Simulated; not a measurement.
Consider AlCu$_{3}$.

Input file:

```
crystal:
  lattice:
    - [3.6318704092, 0.0, 0.0]
    - [0.0, 3.6318704092, 0.0]
    - [0.0, 0.0, 3.6318704092]
  atoms:
    - { symbol: Al, position: [0.0, 0.0, 0.0] }
    - { symbol: Cu, position: [0.5, 0.5, 0.0] }
    - { symbol: Cu, position: [0.5, 0.0, 0.5] }
    - { symbol: Cu, position: [0.0, 0.5, 0.5] }
basis:
  ecutwfc: 420
kpoints:
  mp_grid: { grid: [10, 10, 10] }
hamiltonian:
  xc: pbesol
scf:
  occupations: { method: gaussian, width: 0.15 }
output:
  forces: true
  stress: true
  eigenvalues: true
  write_density: true
  write_potential: true
  elf: true
  volumetric_format: npy
```

Launched as:

```sh
dft run input.yaml --threads 2 --pin off --max-ram 5120MiB --backend cpu --events-out ev --progress --plain --runs-dir out
```

Below, planes, directions and counts refer to the conventional cell (a = 3.63 Å, b = 3.63 Å, c = 3.63 Å, α = 90.00°, β = 90.00°, γ = 90.00°).

Space group Pm-3m; a cell that goes back to a database of computed crystals (as listed there, or changed since), not necessarily the ambient phase; computed without spin polarisation.

Computed with DFT PBEsol, scalar-relativistic, plane waves, PAW.

### Predict the valence pseudo-density and electron localisation function between the atoms.

Al–Cu (2.57 Å): ρ at the midpoint is about 0.27 e/Å³; the ELF is about 0.40 at the midpoint.

### Does the calculation give a band gap?

It is metallic or semimetallic at this level of theory: no gap opens.

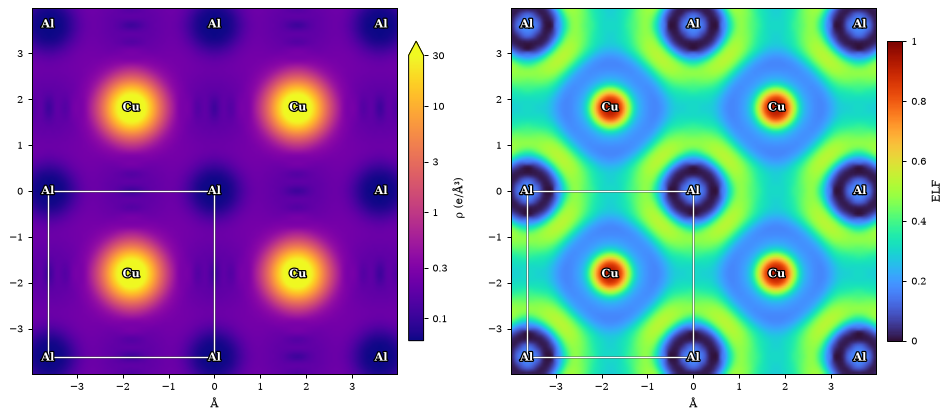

Computed valence pseudo-density and electron localisation function on the (010) plane of the conventional cell, in this order. 

Core electrons are frozen (PAW), and the valence fields are smoothed inside the atomic spheres.

Cost: the PBEsol single point behind this (4 atoms in its input) took 2.2 s on 2 threads of Intel Xeon 6975P-C (Granite Rapids), with a peak memory of 0.42 GiB. The host was shared, so the time is rough. The program was a development build.
